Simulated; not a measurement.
**Molecular dynamics, with input and output: ZrSe$_{2}$ (part 1 of 2)**

- system: ZrSe$_{2}$ (P-3m1, 12 atoms in the cell)
- method: DFT, r2SCAN, plane waves, PAW

The structure derives from an entry of the Crystallography Open Database. The run did not end well. The geometry comes from this level: r2scan-rvv10. It belongs to a series of runs on one base structure; here: nve at 800 K. Figures and captions count atoms from 1; the log counts them from 0 in places.

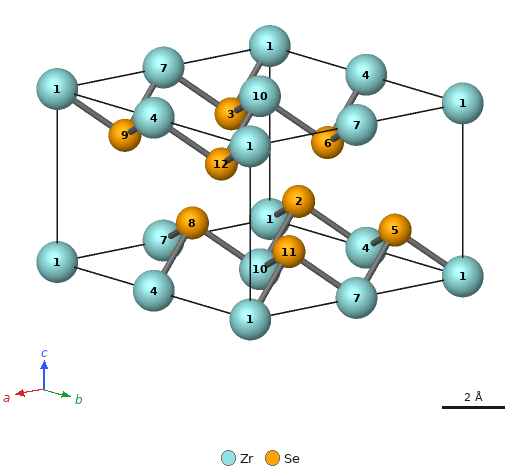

**Figure 1.** The starting structure (ball-and-stick view of the cell of the calculation, seen at an oblique angle; atoms are numbered from 1 in the order of the input).

Input:
```yaml
crystal:
  lattice:
    - [7.5787710572, -1.0e-10, 0.0]
    - [-3.7893855285, 6.563408265, 0.0]
    - [0.0, 0.0, 6.1806783669]
  atoms:
    - { symbol: Zr, position: [0.0, 0.0, 0.0] }
    - { symbol: Se, position: [0.1666666667, 0.3333333333, 0.2537453252] }
    - { symbol: Se, position: [0.3333333333, 0.1666666667, 0.7462546748] }
    - { symbol: Zr, position: [0.0, 0.5, 0.0] }
    - { symbol: Se, position: [0.1666666667, 0.8333333333, 0.2537453252] }
    - { symbol: Se, position: [0.3333333333, 0.6666666667, 0.7462546748] }
    - { symbol: Zr, position: [0.5, 0.0, 0.0] }
    - { symbol: Se, position: [0.6666666667, 0.3333333333, 0.2537453252] }
    - { symbol: Se, position: [0.8333333333, 0.1666666667, 0.7462546748] }
    - { symbol: Zr, position: [0.5, 0.5, 0.0] }
    - { symbol: Se, position: [0.6666666667, 0.8333333333, 0.2537453252] }
    - { symbol: Se, position: [0.8333333333, 0.6666666667, 0.7462546748] }
kpoints:
  mp_grid: { grid: [3, 3, 2] }
hamiltonian:
  xc: r2scan
scf:
  occupations: { method: fermi_dirac, width: 0.069 }
md:
  ensemble: nve
  temperature: 800
  timestep: 1.5
  n_steps: 30
  initial_velocities: maxwell_boltzmann
  seed: 4629
```

Machine: 4 threads of Arm Neoverse N1, 60 GiB of memory available, shared host.

Command:
```bash
dft run input.yaml --threads 4 --pin off --max-ram 3686MiB --backend cpu --events-out ev --progress --plain --runs-dir out
```

The program's output:
```
Warning: md: disabling space-group detection — thermal motion breaks the input geometry's symmetry, so no spatial operation reduces the k-mesh or symmetrises the density; time reversal is kept, so that k and −k are solved as one point where they differ and the mesh holds both, and exact exchange and, on two spinor components, a DFT+U term hold to it where the run has them: on two components no moment then forms, and a state that bears one, which a typed moment (crystal.atoms[].spin; refused beside efield: under a hybrid functional) reaches, can lie lower, under hf by electronvolts; crystal.symmetry.detect: false (a key that needs symmetry detection or time reversal refuses this as the deck is read) with time_reversal: false beside it drops time reversal too
Engine: dft, aarch64-unknown-linux-gnu
Pseudopotentials: kind: paw
Pseudopotential: Zr, paw, valence charge 12, recommended cutoff 500 eV (meta_gga), Zr.paw
Pseudopotential: Se, paw, valence charge 16, recommended cutoff 500 eV (meta_gga), Se.paw
Functional definition: r2SCAN
  parameter k0 = 0.174
  parameter k1 = 0.065
  parameter a1 = 4.9479
  exchange = r2scan_x(k0 = k0, k1 = k1, a1 = a1)
  correlation = r2scan_c
Crystal: 12 atoms, lattice volume = 307.443 Å³
Basis set: ecut = 500 eV, 7769 PW (Γ), exchange–correlation on 240×240×192 points (64 copies of the dense FFT grid, shifted against one another)
Bands: 106, of which v1, the nominal top of the filled ones, is band 88 counted from 1 (87 counted from 0)
Symmetry: 1 space group operations
k-points: 10 of 18 (time reversal used)
Non-local potential: Zr, projectors of the file, l = 0: 3, l = 1: 2, l = 2: 2, l = 3: 2
Non-local potential: Se, projectors of the file, l = 0: 2, l = 1: 2, l = 2: 3, l = 3: 1
PAW form: soft (Blöchl's): semilocal exchange-correlation on the pseudo side does not see the compensation charge
PAW frozen core: Zr, regenerated for the run's functional (the file was generated under x = pbe(κ = 0.804, μ = 0.2195149727645171), c = pbe(β = 0.06672455060314922))
PAW frozen core: Se, regenerated for the run's functional (the file was generated under x = pbe(κ = 0.804, μ = 0.2195149727645171), c = pbe(β = 0.06672455060314922))
PAW one-centre angular grid: Zr, 590 points (default); XC on 160 Gauss nodes
PAW one-centre angular grid: Se, 590 points (default); XC on 160 Gauss nodes
Initial density: superposition of atomic densities (neutral atoms: chi_scale 0, normalization atom), corrected by the library's trained network
Initial wavefunctions: pseudopotential atomic-orbital guess
Functional: x = r2scan, c = r2scan; τ floored in thin density (d = 2e-4 eV/Å³)
SCF iter   1: F=—  HF=-60624.004830 eV  |F-HF|=—  |Δ(HF+E_count)|=         —  Δρ=1.06e-2  dr2=1.00e0  dr2_τ=9.36e-2  ethr=1.77e-3  ⟨swp⟩=5.2  Hψ=3332  notcnv=0  defer=15
preconditioner: auto → Resta (q_TF=auto, 2.486 Å⁻¹)  ε∞=5.1  [insulator: Δε(μ)=0.826 eV  Ē_g=8.349 eV  σ=0.069 eV  W_gap=0.99  n_scr=70 (ndim 8)  ℏωp=16.9 eV  f_vac=0.061  D(μ)=0.02/eV (n_scr^D=0)  ε∞_Penn≈5.1]
SCF iter   2: F=—  HF=-60623.938876 eV  |F-HF|=—  |Δ(HF+E_count)|=   6.60e-2  Δρ=3.22e-3  dr2=3.38e-2  dr2_τ=1.87e-2  ethr=5.69e-4  ⟨swp⟩=3.1  Hψ=1589  notcnv=0  defer=60
SCF iter   3: F=—  HF=-60623.945987 eV  |F-HF|=—  |Δ(HF+E_count)|=   7.11e-3  Δρ=1.66e-3  dr2=6.30e-3  dr2_τ=3.83e-4  ethr=1.92e-5  ⟨swp⟩=2.0  Hψ=1865  notcnv=0  defer=30
automatic band count: iteration 3 solves 103 bands in place of 106: the levels show a gap, and the empty bands left out lie too high to hold charge; the band table lists the bands solved (type scf.n_extra_bands for more)
SCF iter   4: F=—  HF=-60623.948053 eV  |F-HF|=—  |Δ(HF+E_count)|=   2.07e-3  Δρ=5.55e-4  dr2=6.06e-4  dr2_τ=3.83e-5  ethr=3.58e-6  ⟨swp⟩=2.0  Hψ=1317  notcnv=0  defer=30
SCF iter   5: F=—  HF=-60623.948376 eV  |F-HF|=—  |Δ(HF+E_count)|=   3.23e-4  Δρ=1.07e-4  dr2=4.27e-5  dr2_τ=2.72e-6  ethr=3.44e-7  ⟨swp⟩=3.0  Hψ=1968  notcnv=0  defer=30
SCF iter   6: F=—  HF=-60623.948394 eV  |F-HF|=—  |Δ(HF+E_count)|=   1.84e-5  Δρ=2.43e-5  dr2=1.90e-6  dr2_τ=1.33e-7  ethr=2.42e-8  ⟨swp⟩=2.0  Hψ=1320  notcnv=0  defer=30
SCF iter   7: F=—  HF=-60623.948687 eV  |F-HF|=—  |Δ(HF+E_count)|=   2.93e-4  Δρ=5.09e-6  dr2=2.07e-7  dr2_τ=9.15e-9  ethr=1.08e-9  ⟨swp⟩=2.0  Hψ=1880  notcnv=0  defer=30
SCF iter   8: F=-60623.948687 eV  HF=-60623.948687 eV  |F-HF|=7.71e-10  |Δ(HF+E_count)|=   3.10e-8  Δρ=1.02e-6  dr2=4.86e-9  dr2_τ=8.45e-11  ethr=6.82e-12  ⟨swp⟩=3.0  Hψ=4047  notcnv=0
SCF 1 converged in 8 iterations: F = -60623.948687 eV  dr2 = 4.86e-9
  greatest PAW one-centre occupation: 1.000 electrons in one spin orbital (limit 2), on the Se atom at site 2 (counted from 0), in its partial waves of l = 2
md step     0: t =     0.00 fs  T =   800.0 K  F+E_penalty+E_count = -60623.94868702 eV  E_kin = 1.137488 eV  conserved = -60622.81119903 eV  (8 SCF iters)
Initial density: handed on by an earlier stage of this run
Initial wavefunctions: those handed on with the density
iter 1 solved again at ethr=1.11e-6 eV; its pass at ethr=3.10e-3 eV (dr2=1.96e-3 eV) is discarded
SCF iter   1: F=—  HF=-60623.937105 eV  |F-HF|=—  |Δ(HF+E_count)|=         —  Δρ=8.10e-4  dr2=2.00e-3  dr2_τ=1.86e-2  ethr=1.11e-6  ⟨swp⟩=2.3  Hψ=4820  notcnv=0
automatic band count: iteration 1 solves 103 bands in place of 106: the levels show a gap, and the empty bands left out lie too high to hold charge; the band table lists the bands solved (type scf.n_extra_bands for more)
preconditioner: auto → Resta (q_TF=auto, 2.486 Å⁻¹)  ε∞=5.8  [insulator: Δε(μ)=0.591 eV  Ē_g=7.757 eV  σ=0.069 eV  W_gap=0.97  n_scr=70 (ndim 8)  ℏωp=16.9 eV  f_vac=0.064  D(μ)=0.11/eV (n_scr^D=0)  ε∞_Penn≈5.8]
SCF iter   2: F=—  HF=-60623.945220 eV  |F-HF|=—  |Δ(HF+E_count)|=   8.12e-3  Δρ=4.50e-4  dr2=5.10e-4  dr2_τ=2.13e-5  ethr=1.11e-6  ⟨swp⟩=2.0  Hψ=1910  notcnv=0
SCF iter   3: F=—  HF=-60623.945164 eV  |F-HF|=—  |Δ(HF+E_count)|=   5.68e-5  Δρ=7.74e-5  dr2=2.33e-5  dr2_τ=3.09e-6  ethr=2.90e-7  ⟨swp⟩=2.0  Hψ=1427  notcnv=0
SCF iter   4: F=—  HF=-60623.945170 eV  |F-HF|=—  |Δ(HF+E_count)|=   6.48e-6  Δρ=3.50e-5  dr2=3.38e-6  dr2_τ=2.33e-7  ethr=1.32e-8  ⟨swp⟩=2.0  Hψ=1870  notcnv=0
SCF iter   5: F=—  HF=-60623.945462 eV  |F-HF|=—  |Δ(HF+E_count)|=   2.92e-4  Δρ=1.14e-5  dr2=5.49e-7  dr2_τ=2.38e-8  ethr=1.92e-9  ⟨swp⟩=2.0  Hψ=1870  notcnv=0
SCF iter   6: F=—  HF=-60623.945462 eV  |F-HF|=—  |Δ(HF+E_count)|=   1.01e-7  Δρ=3.86e-6  dr2=5.59e-8  dr2_τ=3.31e-9  ethr=3.12e-10  ⟨swp⟩=2.0  Hψ=1870  notcnv=0
SCF iter   7: F=—  HF=-60623.945462 eV  |F-HF|=—  |Δ(HF+E_count)|=   2.69e-8  Δρ=1.33e-6  dr2=1.36e-8  dr2_τ=1.10e-9  ethr=6.82e-12  ⟨swp⟩=4.1  Hψ=3714  notcnv=0
SCF iter   8: F=-60623.945462 eV  HF=-60623.945462 eV  |F-HF|=1.31e-10  |Δ(HF+E_count)|=   1.32e-9  Δρ=4.42e-7  dr2=1.12e-9  dr2_τ=7.96e-11  ethr=6.82e-12  ⟨swp⟩=4.0  Hψ=3069  notcnv=0
SCF 2 converged in 8 iterations: F = -60623.945462 eV  dr2 = 1.12e-9
  greatest PAW one-centre occupation: 1.000 electrons in one spin orbital (limit 2), on the Se atom at site 4 (counted from 0), in its partial waves of l = 2
md step     1: t =     1.50 fs  T =   797.7 K  F+E_penalty+E_count = -60623.94546188 eV  E_kin = 1.134268 eV  conserved = -60622.81119412 eV  (8 SCF iters)
[... from here on the SCF iterations and repeated set-up lines of each step are left out, up to the last step ...]
SCF 3 converged in 8 iterations: F = -60623.937635 eV  dr2 = 9.28e-10
md step     2: t =     3.00 fs  T =   792.2 K  F+E_penalty+E_count = -60623.93763540 eV  E_kin = 1.126449 eV  conserved = -60622.81118673 eV  (8 SCF iters)
SCF 4 converged in 8 iterations: F = -60623.925322 eV  dr2 = 1.09e-9
md step     3: t =     4.50 fs  T =   783.6 K  F+E_penalty+E_count = -60623.92532236 eV  E_kin = 1.114145 eV  conserved = -60622.81117701 eV  (8 SCF iters)
SCF 5 converged in 8 iterations: F = -60623.908681 eV  dr2 = 1.32e-9
md step     4: t =     6.00 fs  T =   771.9 K  F+E_penalty+E_count = -60623.90868108 eV  E_kin = 1.097516 eV  conserved = -60622.81116499 eV  (8 SCF iters)
SCF 6 converged in 3 iterations: F = -60623.887912 eV  dr2 = 1.12e-8
md step     5: t =     7.50 fs  T =   757.3 K  F+E_penalty+E_count = -60623.88791225 eV  E_kin = 1.076762 eV  conserved = -60622.81115040 eV  (3 SCF iters)
SCF 7 converged in 3 iterations: F = -60623.863258 eV  dr2 = 2.16e-9
md step     6: t =     9.00 fs  T =   740.0 K  F+E_penalty+E_count = -60623.86325803 eV  E_kin = 1.052124 eV  conserved = -60622.81113356 eV  (3 SCF iters)
SCF 8 converged in 2 iterations: F = -60623.835001 eV  dr2 = 3.36e-9
md step     7: t =    10.50 fs  T =   720.1 K  F+E_penalty+E_count = -60623.83500060 eV  E_kin = 1.023886 eV  conserved = -60622.81111480 eV  (2 SCF iters)
SCF 9 converged in 2 iterations: F = -60623.803461 eV  dr2 = 4.74e-9
md step     8: t =    12.00 fs  T =   697.9 K  F+E_penalty+E_count = -60623.80346082 eV  E_kin = 0.992367 eV  conserved = -60622.81109390 eV  (2 SCF iters)
SCF 10 converged in 2 iterations: F = -60623.768996 eV  dr2 = 7.38e-9
md step     9: t =    13.50 fs  T =   673.7 K  F+E_penalty+E_count = -60623.76899629 eV  E_kin = 0.957925 eV  conserved = -60622.81107098 eV  (2 SCF iters)
SCF 11 converged in 7 iterations: F = -60623.731999 eV  dr2 = 1.16e-8
md step    10: t =    15.00 fs  T =   647.7 K  F+E_penalty+E_count = -60623.73199858 eV  E_kin = 0.920953 eV  conserved = -60622.81104562 eV  (7 SCF iters)
SCF 12 converged in 3 iterations: F = -60623.692890 eV  dr2 = 6.77e-9
md step    11: t =    16.50 fs  T =   620.2 K  F+E_penalty+E_count = -60623.69289009 eV  E_kin = 0.881872 eV  conserved = -60622.81101844 eV  (3 SCF iters)
SCF 13 converged in 3 iterations: F = -60623.652120 eV  dr2 = 4.43e-9
md step    12: t =    18.00 fs  T =   591.6 K  F+E_penalty+E_count = -60623.65212001 eV  E_kin = 0.841130 eV  conserved = -60622.81099046 eV  (3 SCF iters)
SCF 14 converged in 3 iterations: F = -60623.610159 eV  dr2 = 4.14e-9
md step    13: t =    19.50 fs  T =   562.1 K  F+E_penalty+E_count = -60623.61015899 eV  E_kin = 0.799197 eV  conserved = -60622.81096152 eV  (3 SCF iters)
SCF 15 converged in 2 iterations: F = -60623.567493 eV  dr2 = 7.09e-9
md step    14: t =    21.00 fs  T =   532.1 K  F+E_penalty+E_count = -60623.56749343 eV  E_kin = 0.756562 eV  conserved = -60622.81093184 eV  (2 SCF iters)
SCF 16 converged in 3 iterations: F = -60623.524619 eV  dr2 = 2.73e-9
md step    15: t =    22.50 fs  T =   502.0 K  F+E_penalty+E_count = -60623.52461858 eV  E_kin = 0.713717 eV  conserved = -60622.81090199 eV  (3 SCF iters)
SCF 17 converged in 2 iterations: F = -60623.482031 eV  dr2 = 6.77e-9
md step    16: t =    24.00 fs  T =   472.0 K  F+E_penalty+E_count = -60623.48203083 eV  E_kin = 0.671158 eV  conserved = -60622.81087251 eV  (2 SCF iters)
SCF 18 converged in 3 iterations: F = -60623.440219 eV  dr2 = 2.19e-9
md step    17: t =    25.50 fs  T =   442.6 K  F+E_penalty+E_count = -60623.44021933 eV  E_kin = 0.629375 eV  conserved = -60622.81084392 eV  (3 SCF iters)
SCF 19 converged in 2 iterations: F = -60623.399657 eV  dr2 = 3.32e-9
md step    18: t =    27.00 fs  T =   414.1 K  F+E_penalty+E_count = -60623.39965683 eV  E_kin = 0.588840 eV  conserved = -60622.81081683 eV  (2 SCF iters)
SCF 20 converged in 2 iterations: F = -60623.360790 eV  dr2 = 6.16e-9
md step    19: t =    28.50 fs  T =   386.8 K  F+E_penalty+E_count = -60623.36079032 eV  E_kin = 0.549998 eV  conserved = -60622.81079206 eV  (2 SCF iters)
iter 1 solved again at ethr=6.38e-7 eV; its pass at ethr=3.10e-3 eV (dr2=1.12e-3 eV) is discarded
SCF iter   1: F=—  HF=-60623.319786 eV  |F-HF|=—  |Δ(HF+E_count)|=         —  Δρ=5.73e-4  dr2=1.10e-3  dr2_τ=9.12e-3  ethr=6.38e-7  ⟨swp⟩=1.4  Hψ=3420  notcnv=0
automatic band count: iteration 1 solves 103 bands in place of 106: the levels show a gap, and the empty bands left out lie too high to hold charge; the band table lists the bands solved (type scf.n_extra_bands for more)
preconditioner: auto → Resta (q_TF=auto, 2.486 Å⁻¹)  ε∞=5.8  [insulator: Δε(μ)=0.558 eV  Ē_g=7.722 eV  σ=0.069 eV  W_gap=0.97  n_scr=70 (ndim 8)  ℏωp=16.9 eV  f_vac=0.055  D(μ)=0.08/eV (n_scr^D=0)  ε∞_Penn≈5.8]
SCF iter   2: F=—  HF=-60623.323764 eV  |F-HF|=—  |Δ(HF+E_count)|=   3.98e-3  Δρ=3.06e-4  dr2=2.16e-4  dr2_τ=1.33e-5  ethr=6.24e-7  ⟨swp⟩=2.0  Hψ=1910  notcnv=0
SCF iter   3: F=—  HF=-60623.323741 eV  |F-HF|=—  |Δ(HF+E_count)|=   2.34e-5  Δρ=7.46e-5  dr2=1.87e-5  dr2_τ=2.86e-6  ethr=1.23e-7  ⟨swp⟩=2.0  Hψ=1409  notcnv=0
SCF iter   4: F=—  HF=-60623.323744 eV  |F-HF|=—  |Δ(HF+E_count)|=   2.92e-6  Δρ=2.40e-5  dr2=1.67e-6  dr2_τ=1.14e-7  ethr=1.07e-8  ⟨swp⟩=2.0  Hψ=1770  notcnv=0
SCF iter   5: F=—  HF=-60623.324032 eV  |F-HF|=—  |Δ(HF+E_count)|=   2.88e-4  Δρ=8.81e-6  dr2=2.75e-7  dr2_τ=2.00e-8  ethr=9.48e-10  ⟨swp⟩=2.0  Hψ=1870  notcnv=0
SCF iter   6: F=—  HF=-60623.324032 eV  |F-HF|=—  |Δ(HF+E_count)|=   6.69e-8  Δρ=2.61e-6  dr2=2.24e-8  dr2_τ=2.37e-9  ethr=1.56e-10  ⟨swp⟩=2.0  Hψ=1870  notcnv=0
SCF iter   7: F=-60623.324032 eV  HF=-60623.324032 eV  |F-HF|=6.11e-10  |Δ(HF+E_count)|=   1.48e-8  Δρ=9.56e-7  dr2=4.62e-9  dr2_τ=4.01e-10  ethr=6.82e-12  ⟨swp⟩=4.0  Hψ=3711  notcnv=0
SCF 21 converged in 7 iterations: F = -60623.324032 eV  dr2 = 4.62e-9
md step    20: t =    30.00 fs  T =   361.0 K  F+E_penalty+E_count = -60623.32403166 eV  E_kin = 0.513262 eV  conserved = -60622.81076971 eV  (7 SCF iters)
SCF iter   1: F=—  HF=-60623.289748 eV  |F-HF|=—  |Δ(HF+E_count)|=         —  Δρ=6.59e-6  dr2=8.90e-8  dr2_τ=2.02e-7  ethr=3.69e-10  ⟨swp⟩=2.4  Hψ=2122  notcnv=0  defer=30
```

Timing: the r2SCAN dynamics run behind this (12 atoms in its input) was stopped at its time limit after 7.6 min of wall time on 4 threads of Arm Neoverse N1. The machine was shared with other jobs. The program was a development build.
